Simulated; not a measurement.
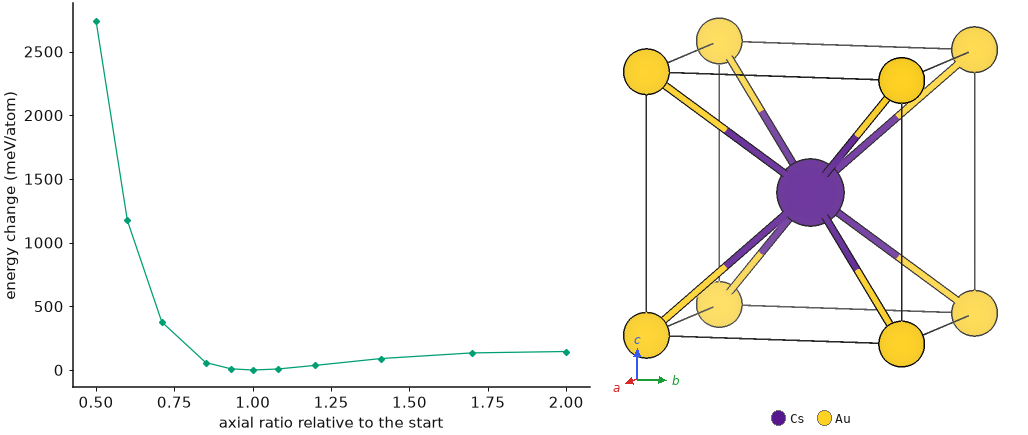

The plot gives the computed energy change against relative axial ratio for CsAu, space group Pm-3m (No. 221). The cell is drawn beside the plot.

Structure:
```xyz
2
Lattice="4.2580 0.0000 0.0000 0.0000 4.2580 0.0000 0.0000 0.0000 4.2580" Properties=species:S:1:pos:R:3 pbc="T T T"
Cs    2.1290    2.1290    2.1290
Au    0.0000    0.0000    0.0000
```

Method: deformation of a crystal at fixed volume, lengths along the axis scaled against those across it, fractional coordinates fixed, by plane-wave density functional theory with PAW datasets, free energies less that of the undisturbed cell, pressure positive in compression; scalar-relativistic. Level: r2SCAN, no spin polarisation.

- wave cutoff: 500 eV
- k mesh: 8×8×8
- occupations: Gaussian
- smearing width: 0.05 eV
- k shift: (0, 0, 0) (mesh steps)
- start: as given
- path: trigonal
- axis direction: (0.5774, 0.5774, 0.5774) (Cartesian unit vector)

From this curve and the settings, what does the calculation give for the pressure and gap on the k mesh at the same points?

The pressure goes from 23.0 GPa at relative axial ratio 0.50 to 3.7 GPa at 2.00, not monotonically, with a low of 0.2 GPa at 1.00. The gap on the k mesh is zero at relative axial ratio 0.50 and 0.60 and open elsewhere, at most 1.704 eV at 2.00.

```csv
axial ratio relative to the start,pressure (GPa),gap on the k mesh (eV)
0.50,23.0,0.000
0.60,11.6,0.000
0.71,4.9,0.571
0.85,1.0,1.215
0.93,0.3,1.291
1.00,0.2,1.303
1.08,0.3,1.297
1.20,0.8,1.285
1.41,2.0,1.319
1.70,3.2,1.457
2.00,3.7,1.704
```

Keep in mind: gap closes along the scan on a mesh chosen for the insulator; reference crystal is not relaxed.

Run times: 11 of the runs behind this (r2SCAN single point; inputs of 2 atoms) needed 7.7 to 15 s of wall time each (median 11 s), on one thread of Arm Neoverse V1. Launch command: `dft run input.yaml --threads 1 --pin off --max-ram 2560MiB --backend cpu --events-out ev --progress --plain --runs-dir out`. The hosts were shared with other jobs. The program was a development build.
